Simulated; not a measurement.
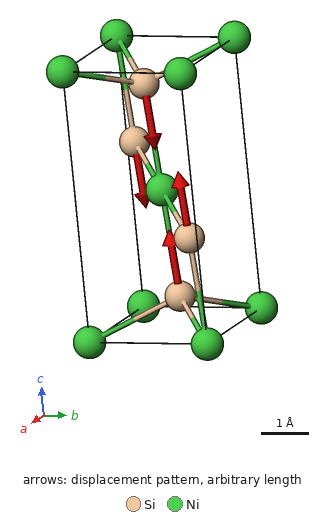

Lattice vibrations of a crystal of Si2Ni, space group Fm-3m (No. 225), at the zone centre of a doubled cell. The levels lie at 102 (×2), 265, 299 (×2), 309 (×3), 328, 329 (×2), 347 (×2), 348, 390 cm⁻¹. One mode is drawn. The red arrows are the displacements of the atoms (eigenvector over the root of the mass), of arbitrary overall length and sign. A ball-and-stick model of the cell of the calculation, seen slightly off an axis.

Level of theory: DFT PBEsol, scalar-relativistic, plane waves, PAW. (plane-wave cutoff 420 eV; k-point mesh 12 × 12 × 14; occupations gaussian; smearing width 0.15 eV; no spin polarisation)

**Which of these frequencies is the drawn mode's?**

The level at 390 cm⁻¹. This is a non-degenerate mode, the highest level (the three translations aside). The Ni atoms stay at rest; all motion is along [1 1 −3] of the drawn cell; atoms of one kind move against one another, with no net shift of their sublattice; it stretches short Ni–Si bonds (2.33 Å). It changes sign from one half of the doubled cell to the other: it belongs to the zone boundary, q = (0, 0, 1/2) in the reciprocal vectors of the undoubled cell.

Limits of the set-up: an element that often carries a moment was run without spin polarisation.

The PBEsol phonon run behind this took 17 min of wall time on 2 threads of Arm Neoverse N1, with a peak memory of 2.3 GiB. Launch command: `dft run input.yaml --threads 2 --pin off --max-ram 5120MiB --backend cpu --events-out ev --progress --plain --runs-dir out`. The host was shared, and the program was a development build.
